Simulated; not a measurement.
System: HfO₂, space group Pca2_1 (No. 29).

The given structure:
```yaml
crystal:
  lattice:
    - [5.21946, 0.00000, 0.00000]
    - [0.00000, 5.00476, 0.00000]
    - [0.00000, 0.00000, 5.03269]
  atoms:
    - { symbol: Hf, position: [0.96699, 0.73252, 0.74144] }
    - { symbol: Hf, position: [0.53301, 0.73252, 0.24144] }
    - { symbol: Hf, position: [0.46699, 0.26748, 0.74144] }
    - { symbol: Hf, position: [0.03301, 0.26748, 0.24144] }
    - { symbol: O, position: [0.63213, 0.92865, 0.87927] }
    - { symbol: O, position: [0.86787, 0.92865, 0.37927] }
    - { symbol: O, position: [0.23395, 0.53988, 0.49229] }
    - { symbol: O, position: [0.26605, 0.53988, 0.99229] }
    - { symbol: O, position: [0.76605, 0.46012, 0.99229] }
    - { symbol: O, position: [0.73395, 0.46012, 0.49229] }
    - { symbol: O, position: [0.13213, 0.07135, 0.87927] }
    - { symbol: O, position: [0.36787, 0.07135, 0.37927] }
```

How it was computed, with an electronic-structure code: plane-wave DFT, no spin polarisation; energies at scaled volumes of the given cell, shape and fractions fixed, counted from the fit's minimum, third-order Birch-Murnaghan fit. Level: r2SCAN with D4.

| setting | value |
| --- | --- |
| k mesh | 5×6×5 |
| occupations | Fermi–Dirac |
| smearing width | 0.05 eV |
| potentials | built-in PAW |
| wave cutoff | 500 eV |
| density cutoff | 2000 eV |

Describe the result: the energy and pressure against volume. The volume takes the values 10.30, 10.52, 10.74, 10.96, 11.17, 11.39, 11.61 Å³/atom.

A third-order Birch–Murnaghan fit gives V0 = 11.06 Å³/atom, B0 = 266 GPa and B′ = 4.2. The energy is 49.87 meV/atom at volume 10.30 Å³/atom and 20.75 meV/atom at 11.61 Å³/atom; the lowest computed point is at volume 11.17 Å³/atom (0.89 meV/atom). The pressure falls from 22.18 GPa at volume 10.30 Å³/atom to −11.64 GPa at 11.61 Å³/atom, and changes sign near 11.07 Å³/atom.

```csv
volume (Å³/atom),energy (meV/atom),pressure (GPa)
10.30,49.87,22.18
10.52,24.54,15.00
10.74,8.52,8.53
10.96,0.91,2.69
11.17,0.89,-2.58
11.39,7.73,-7.34
11.61,20.75,-11.64
```

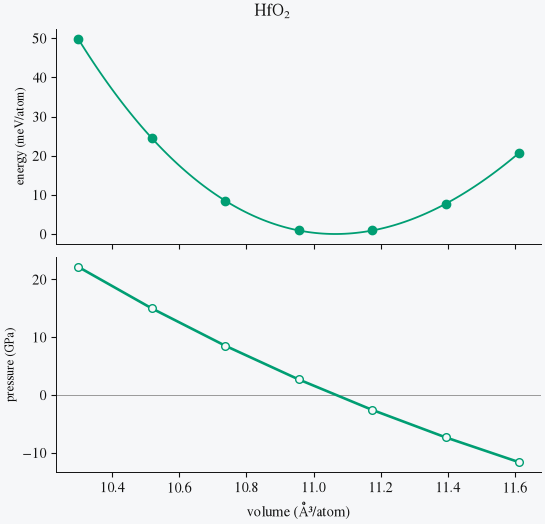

Keep in mind: the atomic fractions, and in a volume scan the shape, are frozen while scaling, which makes layered, chain and framework solids too stiff.

Timing: the r2SCAN+D4 equation of state behind this (12 atoms in its input) took 3 min of wall time on 2 threads of Intel Xeon Platinum 8581C (Emerald Rapids). The host was shared, and the program was a development build.
